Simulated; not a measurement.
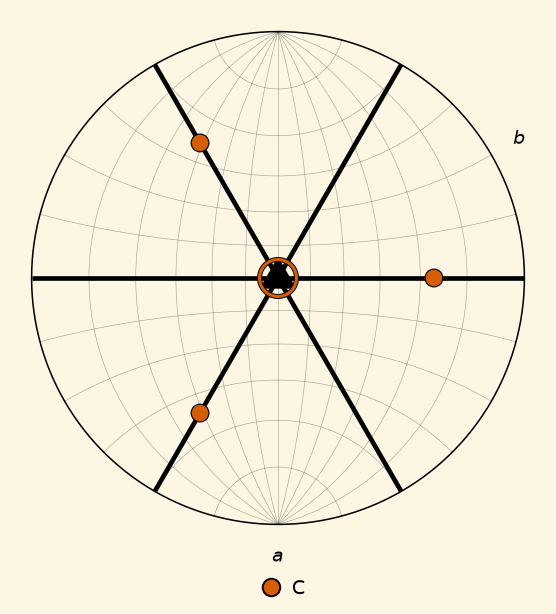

Directions from one aluminium atom at (0, 0, 0.912) to its bonded neighbours, in stereographic projection down c (filled: above the plane of the page or in it, open: below). Crystal: Hf2Al4C5, coordinates from a relaxation with DFT PBE, scalar-relativistic, plane waves, PAW. All values are computed from the atomic coordinates in the standard setting (tolerance 0.002 Å).

Neighbours are counted up to 2.40 Å for C; other elements are left out. The symmetry elements of the site are drawn in: heavy lines are mirror planes (a heavy rim: a mirror in the plane of the page); lens, triangle, square and hexagon are 2-, 3-, 4- and 6-fold axes, a lens in an open square is −4, a triangle in an open hexagon −6; thin dashed diameters join the ends of axes that lie in the page; a small open circle marks inversion.

```yaml
crystal:
  lattice:
    - [3.33269, 0.00000, 0.00000]
    - [-1.66635, 2.88619, 0.00000]
    - [0.00000, 0.00000, 41.00150]
  atoms:
    - { symbol: Hf, position: [0.66667, 0.33333, 0.69921] }
    - { symbol: Hf, position: [0.66667, 0.33333, 0.96746] }
    - { symbol: Al, position: [0.00000, 0.00000, 0.91162] }
    - { symbol: Al, position: [0.33333, 0.66667, 0.85608] }
    - { symbol: Al, position: [0.00000, 0.00000, 0.81058] }
    - { symbol: Al, position: [0.33333, 0.66667, 0.75505] }
    - { symbol: C, position: [0.33333, 0.66667, 0.93384] }
    - { symbol: C, position: [0.00000, 0.00000, 0.73283] }
    - { symbol: C, position: [0.00000, 0.00000, 0.00000] }
    - { symbol: C, position: [0.33333, 0.66667, 0.80255] }
    - { symbol: C, position: [0.00000, 0.00000, 0.86411] }
    - { symbol: Hf, position: [0.33333, 0.66667, 0.03254] }
    - { symbol: Hf, position: [0.33333, 0.66667, 0.30079] }
    - { symbol: Al, position: [0.66667, 0.33333, 0.24495] }
    - { symbol: Al, position: [0.00000, 0.00000, 0.18942] }
    - { symbol: Al, position: [0.66667, 0.33333, 0.14392] }
    - { symbol: Al, position: [0.00000, 0.00000, 0.08838] }
    - { symbol: C, position: [0.00000, 0.00000, 0.26717] }
    - { symbol: C, position: [0.66667, 0.33333, 0.06616] }
    - { symbol: C, position: [0.66667, 0.33333, 0.33333] }
    - { symbol: C, position: [0.00000, 0.00000, 0.13589] }
    - { symbol: C, position: [0.66667, 0.33333, 0.19745] }
    - { symbol: Hf, position: [0.00000, 0.00000, 0.36588] }
    - { symbol: Hf, position: [0.00000, 0.00000, 0.63412] }
    - { symbol: Al, position: [0.33333, 0.66667, 0.57829] }
    - { symbol: Al, position: [0.66667, 0.33333, 0.52275] }
    - { symbol: Al, position: [0.33333, 0.66667, 0.47725] }
    - { symbol: Al, position: [0.66667, 0.33333, 0.42171] }
    - { symbol: C, position: [0.66667, 0.33333, 0.60051] }
    - { symbol: C, position: [0.33333, 0.66667, 0.39949] }
    - { symbol: C, position: [0.33333, 0.66667, 0.66667] }
    - { symbol: C, position: [0.66667, 0.33333, 0.46922] }
    - { symbol: C, position: [0.33333, 0.66667, 0.53078] }
```

> How many neighbours are there, and at what angles?

4: 1 C at 1.95 Å, 3 C at 2.13 Å. Angles between bonds: 103° (3×), 115° (3×).

> What is the site's symmetry in the crystal?

Point group 3m (C3v), order 6: one threefold axis, three mirror planes. In No. 166, R-3m, hexagonal axes this is Wyckoff position 6c.

Cost: the PBE cell relaxation behind this (11 atoms in its input) took 5.2 min on 2 threads of Arm Neoverse V2, with a peak memory of 1.1 GiB. Launch command: `dft run input.yaml --threads 2 --pin off --max-ram 5120MiB --backend cpu --events-out ev --progress --plain --runs-dir out`. The host was shared, so the time is rough. The program was a development build.
